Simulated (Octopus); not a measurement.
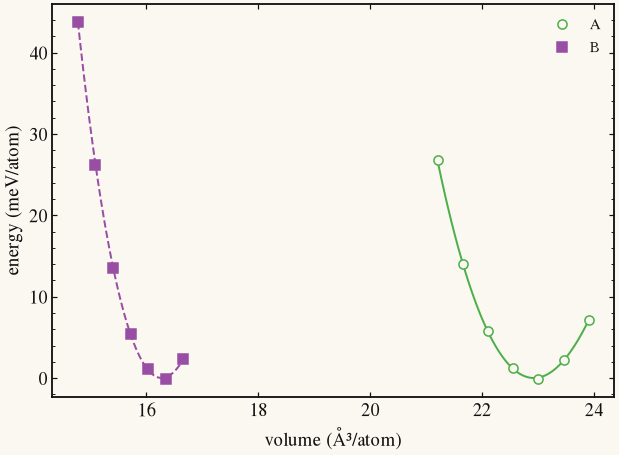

The figure compares two calculations of the energy against volume, each curve from its own zero. The first is for ZnAg, space group Pm-3m (No. 221).

The cell holds 2 atoms.

Method: DFT on a real-space grid with pseudopotentials, no spin polarisation; energies at scaled volumes of the given cell, shape and fractions fixed, counted from the fit's minimum, third-order Birch-Murnaghan fit (Octopus 16.4). Level: PBE.

k mesh 8×8×8; occupations Fermi–Dirac; smearing width 0.05 eV; potentials pseudodojo_pbe; program settings grid points 27,27,27.

In the second, Ag is replaced by Y on all its sites, which gives YZn in the same structure. The second calculation uses k mesh 8×8×8.

> Which of A and B is the second calculation, and what did the change do?

A. The equilibrium volume rises from 16.27 to 22.93 Å³/atom (+41 %) and the bulk modulus falls from 84.4 to 58.3 GPa (−31 %).

V0 and the bulk modulus come from third-order Birch–Murnaghan fits.

Timing: 16 timed runs behind this (PBE equation of state; inputs of 2 atoms) took 4.1 to 46 min of wall time each (median 6.4 min), on one thread of Arm Neoverse V1 or Arm Neoverse V2. The hosts were shared with other jobs, which can slow a run.
